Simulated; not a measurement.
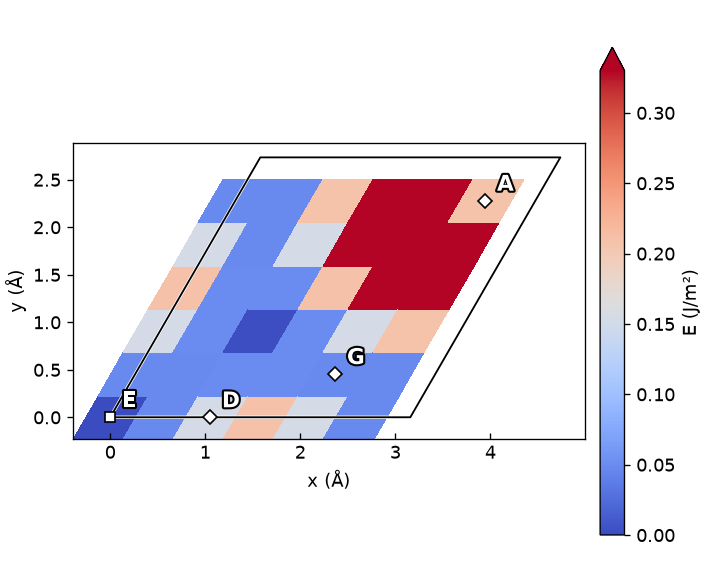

WS2 (R3m, No. 160; 9 atoms in the cell). 
- Gamma surface: rigid slide across a plane, one fault a cell; the plane is (0 0 −1) of the conventional cell, and the faces at the cut hold S and S.
- Places are given modulo a cell vector. The map is drawn in real space over the plane of the slide.
- Nothing is relaxed (rigid halves, spacing across the cut fixed).
- Grid: 6 × 6 points; 10 points were computed and 26 follow by symmetry.
- Energies are in J/m², from the lowest grid point.
- All numbers below come from an electronic-structure code, DFT PBE+D3(BJ), scalar-relativistic, plane waves, PAW. Settings: cutoff 420 eV, k-mesh 10×10×2 in the order of the run's cell vectors, gaussian smearing 0.05 eV, no spin polarisation.

In the figure: one coloured cell a grid point, the outline of one cell of the plane, one colour for all values above the top of the scale, lettered points.

Is D the lowest point of the computed grid?

No. D lies 0.153 J/m² above the lowest grid point, which is at (0/6, 0/6) of the cell vectors.

Rank the lettered points by energy, lowest first.

E (0.000 J/m²), G (0.048 J/m²), D (0.153 J/m²), A (0.209 J/m²).

What kind of point is each of A, D, E, G: minimum, saddle, maximum or slope?

A: on a slope; D: on a slope; E: minimum; G: saddle point. (In these two coordinates alone; a stationary point may lie a little off the grid point.)

PAW datasets: the set soft_1.

Time and hardware: the run behind this (9 atoms in its input) took 9 min of wall time on 2 threads of Arm Neoverse N1. The command was `dft run input.yaml --threads 2 --pin off --max-ram 4096MiB --backend cpu --events-out ev --progress --plain --runs-dir out`. The host was shared, and the program was a development build.
